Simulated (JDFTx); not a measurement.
**Electronic-structure run of SnSe**

System: SnSe (Fm-3m, 2 atoms in the cell).
Method: Kohn-Sham DFT of a periodic cell, PBE, PseudoDojo-SR-PBE-0.5-standard, no spin polarisation (JDFTx 1.7.0 (patched build)).

The structure derives from an entry of the Crystallography Open Database.

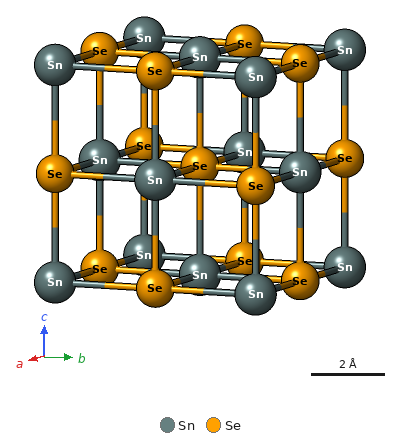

*The structure (ball-and-stick view of the cell 4 times as large as that of the calculation, set on its symmetry axes, seen slightly off an axis).*

Near neighbours in the crystal (not all of them lie inside the picture): Sn has 6 Se at 3.01 Å; Se has 6 Sn at 3.01 Å.

Input
```
lattice \
    0.0000000000     5.6880756351     5.6880756351 \
    5.6880756351     0.0000000000     5.6880756351 \
    5.6880756351     5.6880756351     0.0000000000
coords-type Lattice
ion Sn     0.0000000000     0.0000000000     0.0000000000 1
ion Se     0.5000000000     0.5000000000     0.5000000000 1

ion-species pseudo/Sn.upf
ion-species pseudo/Se.upf
elec-cutoff 43 344
elec-ex-corr gga-PBE
elec-smearing Fermi 0.0018374661
elec-n-bands 22
electronic-minimize nIterations 30 energyDiffThreshold 1e-06
davidson-band-ratio 1.3
forces-output-coords Cartesian
include path.kpoints
symmetries none
fix-electron-density run.$VAR

dump-name bands.$VAR
dump End Ecomponents EigStats BandEigs Kpoints Forces
```

File path.kpoints
```
kpoint +0.0000000000 +0.0000000000 +0.0000000000 0.020000000000
kpoint +0.0714285714 +0.0000000000 +0.0714285714 0.020000000000
kpoint +0.1428571429 +0.0000000000 +0.1428571429 0.020000000000
kpoint +0.2142857143 +0.0000000000 +0.2142857143 0.020000000000
kpoint +0.2857142857 +0.0000000000 +0.2857142857 0.020000000000
kpoint +0.3571428571 +0.0000000000 +0.3571428571 0.020000000000
kpoint +0.4285714286 +0.0000000000 +0.4285714286 0.020000000000
kpoint +0.5000000000 +0.0000000000 +0.5000000000 0.020000000000
kpoint +0.5000000000 +0.0833333333 +0.5833333333 0.020000000000
kpoint +0.5000000000 +0.1666666667 +0.6666666667 0.020000000000
kpoint +0.5000000000 +0.2500000000 +0.7500000000 0.020000000000
kpoint +0.4375000000 +0.3125000000 +0.7500000000 0.020000000000
kpoint +0.3750000000 +0.3750000000 +0.7500000000 0.020000000000
kpoint +0.3281250000 +0.3281250000 +0.6562500000 0.020000000000
kpoint +0.2812500000 +0.2812500000 +0.5625000000 0.020000000000
kpoint +0.2343750000 +0.2343750000 +0.4687500000 0.020000000000
kpoint +0.1875000000 +0.1875000000 +0.3750000000 0.020000000000
kpoint +0.1406250000 +0.1406250000 +0.2812500000 0.020000000000
kpoint +0.0937500000 +0.0937500000 +0.1875000000 0.020000000000
kpoint +0.0468750000 +0.0468750000 +0.0937500000 0.020000000000
kpoint +0.0000000000 +0.0000000000 +0.0000000000 0.020000000000
kpoint +0.0833333333 +0.0833333333 +0.0833333333 0.020000000000
kpoint +0.1666666667 +0.1666666667 +0.1666666667 0.020000000000
kpoint +0.2500000000 +0.2500000000 +0.2500000000 0.020000000000
kpoint +0.3333333333 +0.3333333333 +0.3333333333 0.020000000000
kpoint +0.4166666667 +0.4166666667 +0.4166666667 0.020000000000
kpoint +0.5000000000 +0.5000000000 +0.5000000000 0.020000000000
kpoint +0.5250000000 +0.4500000000 +0.5250000000 0.020000000000
kpoint +0.5500000000 +0.4000000000 +0.5500000000 0.020000000000
kpoint +0.5750000000 +0.3500000000 +0.5750000000 0.020000000000
kpoint +0.6000000000 +0.3000000000 +0.6000000000 0.020000000000
kpoint +0.6250000000 +0.2500000000 +0.6250000000 0.020000000000
kpoint +0.5625000000 +0.2500000000 +0.6875000000 0.020000000000
kpoint +0.5000000000 +0.2500000000 +0.7500000000 0.020000000000
kpoint +0.5000000000 +0.2916666667 +0.7083333333 0.020000000000
kpoint +0.5000000000 +0.3333333333 +0.6666666667 0.020000000000
kpoint +0.5000000000 +0.3750000000 +0.6250000000 0.020000000000
kpoint +0.5000000000 +0.4166666667 +0.5833333333 0.020000000000
kpoint +0.5000000000 +0.4583333333 +0.5416666667 0.020000000000
kpoint +0.5000000000 +0.5000000000 +0.5000000000 0.020000000000
kpoint +0.4791666667 +0.4791666667 +0.5416666667 0.020000000000
kpoint +0.4583333333 +0.4583333333 +0.5833333333 0.020000000000
kpoint +0.4375000000 +0.4375000000 +0.6250000000 0.020000000000
kpoint +0.4166666667 +0.4166666667 +0.6666666667 0.020000000000
kpoint +0.3958333333 +0.3958333333 +0.7083333333 0.020000000000
kpoint +0.3750000000 +0.3750000000 +0.7500000000 0.020000000000
kpoint +0.6250000000 +0.2500000000 +0.6250000000 0.020000000000
kpoint +0.5833333333 +0.1666666667 +0.5833333333 0.020000000000
kpoint +0.5416666667 +0.0833333333 +0.5416666667 0.020000000000
kpoint +0.5000000000 +0.0000000000 +0.5000000000 0.020000000000
```

Machine: 1 thread of Arm Neoverse V1, 24 GiB of memory available, shared host.

Command:
```bash
jdftx -c 1 -i bands.in -o bands.out
```

What the program printed
```
*************** JDFTx 1.7.0 (patched build) ***************

Input parsed successfully to the following command list (including defaults):
[... the input with its defaults ...]

---------- Initializing the Grid ----------
R =
[            0      5.68808      5.68808  ]
[      5.68808            0      5.68808  ]
[      5.68808      5.68808            0  ]
unit cell volume = 368.066
G =
[  -0.552312   0.552312   0.552312  ]
[   0.552312  -0.552312   0.552312  ]
[   0.552312   0.552312  -0.552312  ]
Minimum fftbox size, Smin = [  68  68  68  ]
Chosen fftbox size, S = [  70  70  70  ]

---------- Initializing tighter grid for wavefunction operations ----------
R =
[            0      5.68808      5.68808  ]
[      5.68808            0      5.68808  ]
[      5.68808      5.68808            0  ]
unit cell volume = 368.066
G =
[  -0.552312   0.552312   0.552312  ]
[   0.552312  -0.552312   0.552312  ]
[   0.552312   0.552312  -0.552312  ]
Minimum fftbox size, Smin = [  48  48  48  ]
Chosen fftbox size, S = [  48  48  48  ]

---------- Exchange Correlation functional ----------
Initalized PBE GGA exchange.
Initalized PBE GGA correlation.

---------- Setting up pseudopotentials ----------
Width of ionic core gaussian charges (only for fluid interactions / plotting) set to 0

Reading pseudopotential file 'pseudo/Sn.upf':
  'Sn' pseudopotential, 'PBE' functional
  Generated using ONCVPSP code by D. R. Hamann
  14 valence electrons, 3 orbitals, 6 projectors, 1001 radial grid points, with lMax = 2
    4D    l: 2   occupation: 10.0   eigenvalue: -0.949566
    5S    l: 0   occupation:  2.0   eigenvalue: -0.387678
    5P    l: 1   occupation:  2.0   eigenvalue: -0.135764
  Core radius for overlap checks: 2.33 bohrs.

Reading pseudopotential file 'pseudo/Se.upf':
  'Se' pseudopotential, 'PBE' functional
  Generated using ONCVPSP code by D. R. Hamann
  16 valence electrons, 3 orbitals, 6 projectors, 1001 radial grid points, with lMax = 2
    3D    l: 2   occupation: 10.0   eigenvalue: -1.952304
    4S    l: 0   occupation:  2.0   eigenvalue: -0.635300
    4P    l: 1   occupation:  4.0   eigenvalue: -0.239292
  Core radius for overlap checks: 1.83 bohrs.

Initialized 2 species with 2 total atoms.

Folded 50 k-points by 1x1x1 to 50 k-points.

---------- Setting up k-points, bands, fillings ----------
No reducable k-points.
Computing the number of bands and number of electrons
Calculating initial fillings.
nElectrons:  30.000000   nBands: 22   nStates: 50

----- Setting up reduced wavefunction bases (one per k-point) -----
average nbasis = 4959.100 , ideal nbasis = 4957.044

---------- Setting up ewald sum ----------
Optimum gaussian width for ewald sums = 2.583426 bohr.
Real space sum over 1331 unit cells with max indices [  5  5  5  ]
Reciprocal space sum over 2197 terms with max indices [  6  6  6  ]

---------- Allocating electronic variables ----------
Reading n from file 'run.n' ... done
Initializing wave functions:  linear combination of atomic orbitals
Note: number of bands (22) exceeds available atomic orbitals (18)

----------- Band structure minimization -------------
Minimization will be done independently for each quantum number.

---- Minimization of quantum number:     0  [ +0.0000000 +0.0000000 +0.0000000 ]  0.040000000 ----
BandDavidson: Iter:   0  Eband: -0.151833701104414
BandDavidson: Iter:   1  Eband: -0.179611946831819  dEband: -2.777825e-02
BandDavidson: Iter:   2  Eband: -0.182817609214065  dEband: -3.205662e-03
BandDavidson: Iter:   3  Eband: -0.183606455886456  dEband: -7.888467e-04
[... 690 lines of inner loops ...]
BandDavidson: Iter:  10  Eband: -0.169355367037391  dEband: -1.542107e-06
BandDavidson: Iter:  11  Eband: -0.169356047052083  dEband: -6.800147e-07
BandDavidson: Converged (dEband<1.000000e-06)
	FillingsUpdate:  mu: +0.354565149  nElectrons: 30.000000
WARNING: these k-points are no uniform mesh, so that mu and the fillings of partly filled bands are only those of these points: take mu from the calculation that made the density or potential.

Dumping 'bands.eigStats' ...
	eMin: -1.405751 at state 49 ( [ +0.500000 +0.000000 +0.500000 ] spin 0 )
	HOMO: +0.348075 at state 40 ( [ +0.479167 +0.479167 -0.458333 ] spin 0 )
	mu  : +0.354565
	LUMO: +0.359901 at state 40 ( [ +0.479167 +0.479167 -0.458333 ] spin 0 )
	eMax: +0.820158 at state 10 ( [ +0.500000 +0.250000 -0.250000 ] spin 0 )
	HOMO-LUMO gap: +0.011826
	Optical gap  : +0.011826 at state 40 ( [ +0.479167 +0.479167 -0.458333 ] spin 0 )
Done!
```

Results in brief

- outcome: converged
- space group (tolerance 0.01 Å): Fm-3m (225)
- electrons treated: 30
- Fermi energy: 9.746 eV
- gap on the band path: 0.32 eV
- wall time: 65 s
- peak memory: 0.17 GiB
